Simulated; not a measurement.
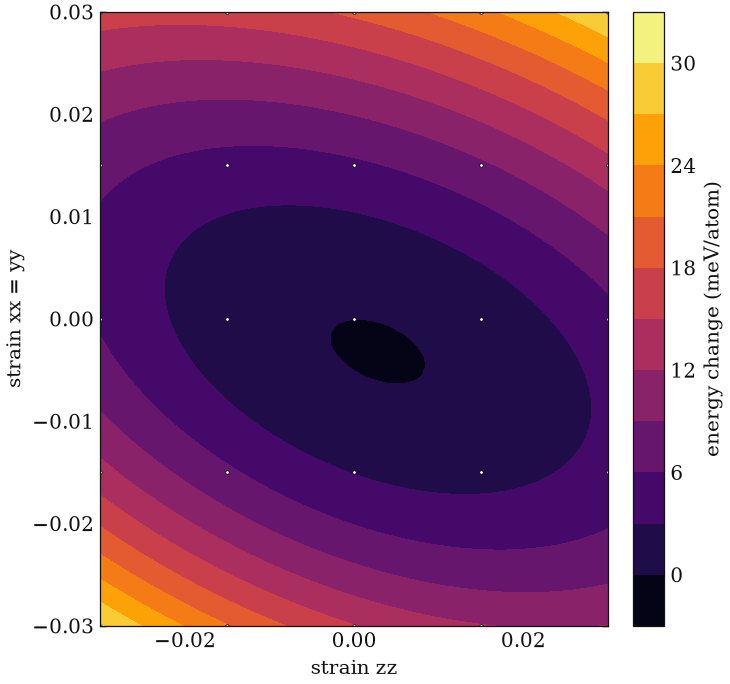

Plotted: map of the energy change over strain zz and strain xx = yy.

Computed with an electronic-structure code: biaxial strain in the xy plane and strain along z of a crystal, fractional coordinates fixed, by plane-wave density functional theory with PAW datasets, free energies less that of the undisturbed cell, pressure positive in compression. Level: r2SCAN, no spin polarisation.

For which of these solids was it computed?
A. TlF, Fmmm (No. 69), 21.6 Å³/atom
B. Ca₂AsI, R-3m (No. 166), 31.1 Å³/atom
C. Hf, Im-3m (No. 229), 23.5 Å³/atom

Answer. B, Ca₂AsI: energy change from 0.00 meV/atom to 30.32 meV/atom. The others give: Hf, energy change from −28 meV/atom to 120 meV/atom; TlF, energy change from −22.24 meV/atom to 50.97 meV/atom.

For Ca₂AsI, limits of the calculation: reference crystal is not relaxed.

For Hf, limits of the calculation: reference crystal is not relaxed.

For TlF, limits of the calculation: reference crystal is not relaxed.

Cost: 74 of the runs behind this (r2SCAN single point) took 7.2 to 26 s of wall time each (median 18 s), on one thread of Arm Neoverse V1 or Arm Neoverse V2. The hosts were shared with other jobs. The program was a development build.
